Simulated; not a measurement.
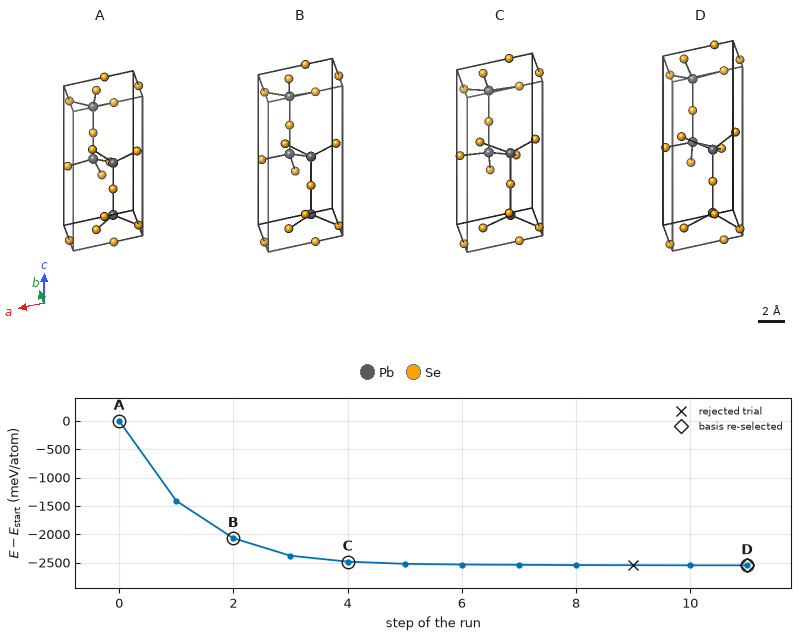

Frames of a relaxation of solid PbSe$_{2}$ (a generated structure, set up in P6_322) (coarse preliminary run), marked on the history of the run. Style: ball-and-stick. Shown: the cell of the calculation, from a free direction.

Case: O → Se, Si → Pb on all its sites, cell and atoms relaxed.

Theory: DFT r2SCAN, scalar-relativistic, plane waves, PAW. (plane-wave cutoff 500 eV; k-point mesh 3 × 3 × 2; occupations gaussian; smearing width 0.1 eV; no spin polarisation; cell and atoms relaxed; force threshold 0.05 eV/Å; at most 60 steps)

### Describe the path.

The largest moves relative to the cell, 1.02 Å, are those of Se atoms. Pb stays in place. The drawn cell changes as follows: a = b 6.778 → 6.850 Å (+1.1 %), c 11.528 → 13.991 Å (+21.4 %); the volume changes by +24.0 %. Among the contacts that change: Se–Se 4.852 → 3.131 Å, Pb–Se 2.168 → 2.702 Å, Pb–Se 2.156 → 2.617 Å. Bond angles that change, for instance: Pb–Se–Pb 148.5° → 106.5°. The space group stays P6_322 (No. 182). After 9 accepted moves (11 points after the start) the energy has fallen by 2548 meV per atom. Largest force component: 6.2 eV/Å at the start, 0.039 eV/Å at the end. The pressure goes from 41.36 to −0.07 GPa. The line search rejected the trial step at point 9 of the run, counted from 0. At 1 point the geometry stayed and the basis and grid were re-selected for the new cell (energy shift of 0.6 meV per atom at most each time). Energy changes below include the shifts from bases selected anew. From step 0 to 2: Se atoms move most (0.36 Å), volume +23.7 %, energy −2068 meV per atom. From step 2 to 4: Se atoms move most (0.42 Å), volume +6.3 %, energy −414 meV per atom. From step 4 to 11: Se atoms move most (0.29 Å), volume −5.7 %, energy −65.5 meV per atom.

```json
{"step": "0", "E − E(0), meV/atom": "0.00", "largest force component, eV/Å": "6.1562", "pressure, GPa": "41.36", "volume, Å³/atom": "38.223", "note": ""}
{"step": "1", "E − E(0), meV/atom": "-1409.29", "largest force component, eV/Å": "4.0375", "pressure, GPa": "19.66", "volume, Å³/atom": "43.891", "note": ""}
{"step": "2", "E − E(0), meV/atom": "-2068.13", "largest force component, eV/Å": "2.5589", "pressure, GPa": "9.61", "volume, Å³/atom": "47.284", "note": ""}
{"step": "3", "E − E(0), meV/atom": "-2377.87", "largest force component, eV/Å": "1.2259", "pressure, GPa": "3.72", "volume, Å³/atom": "49.604", "note": ""}
{"step": "4", "E − E(0), meV/atom": "-2482.03", "largest force component, eV/Å": "0.3858", "pressure, GPa": "0.54", "volume, Å³/atom": "50.259", "note": ""}
{"step": "5", "E − E(0), meV/atom": "-2520.80", "largest force component, eV/Å": "0.1962", "pressure, GPa": "-0.34", "volume, Å³/atom": "48.857", "note": ""}
{"step": "6", "E − E(0), meV/atom": "-2532.65", "largest force component, eV/Å": "0.0983", "pressure, GPa": "-0.23", "volume, Å³/atom": "48.521", "note": ""}
{"step": "7", "E − E(0), meV/atom": "-2537.53", "largest force component, eV/Å": "0.1028", "pressure, GPa": "-0.17", "volume, Å³/atom": "48.215", "note": ""}
{"step": "8", "E − E(0), meV/atom": "-2542.81", "largest force component, eV/Å": "0.1196", "pressure, GPa": "-0.06", "volume, Å³/atom": "47.873", "note": ""}
{"step": "9", "E − E(0), meV/atom": "-2541.61", "largest force component, eV/Å": "0.2678", "pressure, GPa": "0.70", "volume, Å³/atom": "45.525", "note": "rejected"}
{"step": "10", "E − E(0), meV/atom": "-2546.93", "largest force component, eV/Å": "0.0388", "pressure, GPa": "-0.08", "volume, Å³/atom": "47.379", "note": ""}
{"step": "11", "E − E(0), meV/atom": "-2547.52", "largest force component, eV/Å": "0.0389", "pressure, GPa": "-0.07", "volume, Å³/atom": "47.379", "note": "same geometry, new basis"}
```

Time and hardware: a run of the r2SCAN cell relaxation behind this (12 atoms in its input) took 9 min (wall time) on 2 threads of Arm Neoverse V2, with a peak memory of 2 GiB. Command: `dft run input.yaml --threads 2 --pin off --max-ram 5120MiB --backend cpu --events-out ev --progress --plain --runs-dir out`. The host was shared, and the program was a development build.
